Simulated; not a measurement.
Consider Fe15Co.

Space group Pm-3m; spin-polarised. Net moment 42.0 μB in the 16-atom cell of the calculation; not all magnetic orders were tried. r2SCAN tends to overestimate the moments of metals. The cell comes from a database of computed structures, not from a measurement.

```cif
data_structure
_symmetry_space_group_name_H-M 'P 1'
_symmetry_Int_Tables_number 1
_cell_length_a 5.7260
_cell_length_b 5.7260
_cell_length_c 5.7260
_cell_angle_alpha 90.000
_cell_angle_beta 90.000
_cell_angle_gamma 90.000
_cell_volume 187.74
loop_
_atom_site_label
_atom_site_type_symbol
_atom_site_fract_x
_atom_site_fract_y
_atom_site_fract_z
_atom_site_occupancy
Fe1 Fe 0.50000 0.50000 0.50000 1
Fe2 Fe 0.50000 0.00000 0.50000 1
Fe3 Fe 0.50000 0.50000 0.00000 1
Fe4 Fe 0.00000 0.50000 0.50000 1
Fe5 Fe 0.50000 0.00000 0.00000 1
Fe6 Fe 0.00000 0.00000 0.50000 1
Fe7 Fe 0.00000 0.50000 0.00000 1
Fe8 Fe 0.24772 0.24772 0.24772 1
Fe9 Fe 0.24772 0.75228 0.24772 1
Fe10 Fe 0.24772 0.24772 0.75228 1
Fe11 Fe 0.75228 0.24772 0.24772 1
Fe12 Fe 0.75228 0.75228 0.24772 1
Fe13 Fe 0.24772 0.75228 0.75228 1
Fe14 Fe 0.75228 0.24772 0.75228 1
Fe15 Fe 0.75228 0.75228 0.75228 1
Co1 Co 0.00000 0.00000 0.00000 1
```

These are results of DFT r2SCAN, scalar-relativistic, plane waves, PAW, not measurements.

Q: What makes up the frontier states of this crystal?

A: The calculation finds no gap at the Fermi level. The states at the Fermi level: Fe 3d (90 %) and Fe 4s (10 %) by Löwdin projection on a minimal orbital set; in space Fe about 95 % and Co little.

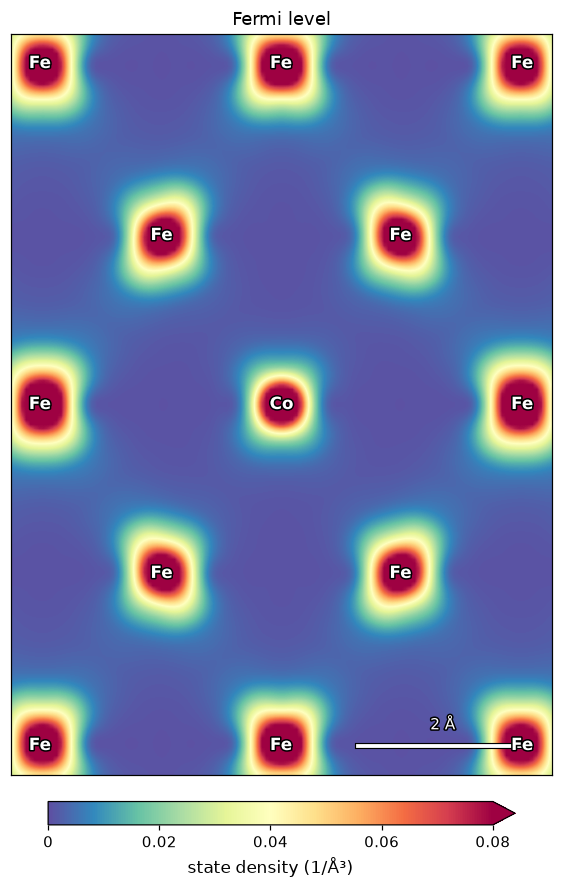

Computed densities of these states (window −0.25 to +0.25 eV about the Fermi level) on the (110) plane of the conventional cell.

The plotted fields are those of the smooth pseudo-waves, so they aren't physical inside the PAW spheres.

Cost of the run: 42 s on 4 threads of Intel(R) Xeon(R) Platinum 8259CL CPU @ 2.50GHz (Skylake/Cascade Lake) (shared host), peak memory 2.2 GiB.
